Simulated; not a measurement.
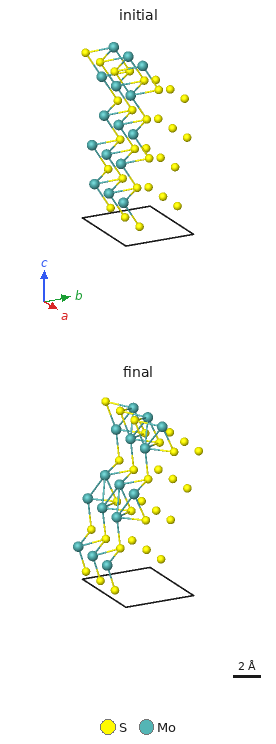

The structure of a slab of composition MoS₂ (cut from the R-3m phase) before (top) and after (bottom) a relaxation, at one scale.

Style: ball-and-stick. Shown: the 3 × 1 repeat of the cell, outlined in the plane, without the vacuum, slightly off an axis.

Case: (1 0 1) slab, atoms relaxed. The slab is the (1 0 1) face of MoS2.

The calculation used an electronic-structure code, DFT PBEsol, scalar-relativistic, plane waves, PAW. (plane-wave cutoff 420 eV; k-point mesh 11 × 6 × 1; occupations gaussian; smearing width 0.1 eV; no spin polarisation; dipole correction; atoms relaxed in a fixed cell; force threshold 0.02 eV/Å; at most 60 steps)

**Summarise the run.**

The run was cut off at its time limit before the relaxation converged, so the last structure is only a point on the way. The largest move relative to the structure's centre is that of an S atom, 2.04 Å at 81° to the normal (−c side). By element the largest moves are S 2.04 Å, Mo 1.67 Å. The lattice vectors keep their values. Some distances before and after: Mo–Mo 3.120 → 2.665 Å, Mo–Mo 3.120 → 2.770 Å, Mo–S 2.410 → 2.725 Å, Mo–S 2.410 → 2.127 Å. Bond angles that change, for instance: Mo–S–Mo 80.7° → 105.0°, S–Mo–S 99.3° → 75.5°, S–Mo–S 99.3° → 75.5°. After 19 accepted moves (20 points after the start) the energy has fallen by 2.343 eV per cell of the calculation. The largest force component goes from 3.6 to 0.058 eV/Å. The line search rejected the trial step at point 16 of the run, counted from 0. The run took 47 min on 2 threads of Arm Neoverse V2, on a shared host, peak memory 1.6 GiB.
